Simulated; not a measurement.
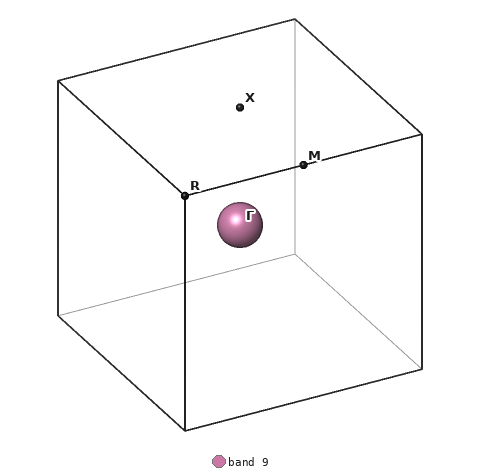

Constant-energy surfaces of CsBr (Pm-3m), 0.20 eV above the conduction-band minimum (one colour a band).

The calculation used an electronic-structure code, DFT LDA, scalar-relativistic, plane waves, PAW; levels and slopes on a dense k mesh at the converged density. No spin polarisation. The levels come from a k mesh of 28×28×28 points. Cell and positions as given, without relaxation.

Masses come from a second pass at points close to the extrema; at the energies drawn a band may no longer be parabolic.

Question: Describe the band extrema that these surfaces surround.

Answer: Band 9 forms the conduction edge. Within this energy: one minimum at Γ, mass 0.29 mₑ in all directions. Further from the edge, not drawn: three equivalent minima at M, 0.87 eV above the edge, principal masses 0.32, 0.65 and 0.65 mₑ.

Question: And the gap?

Answer: The gap is direct, 4.13 eV at this level of theory, which underestimates gaps and can reorder valleys that lie close. Another valley lies within 0.05 eV of an edge.

Spin-orbit coupling, left out here, can change the gap, its kind, the place of the band edges and the masses, since the compound holds Cs and Br.

Time for the whole run: 29 s on 1 thread of Arm Neoverse V2, on a shared host, peak memory 0.6 GiB.
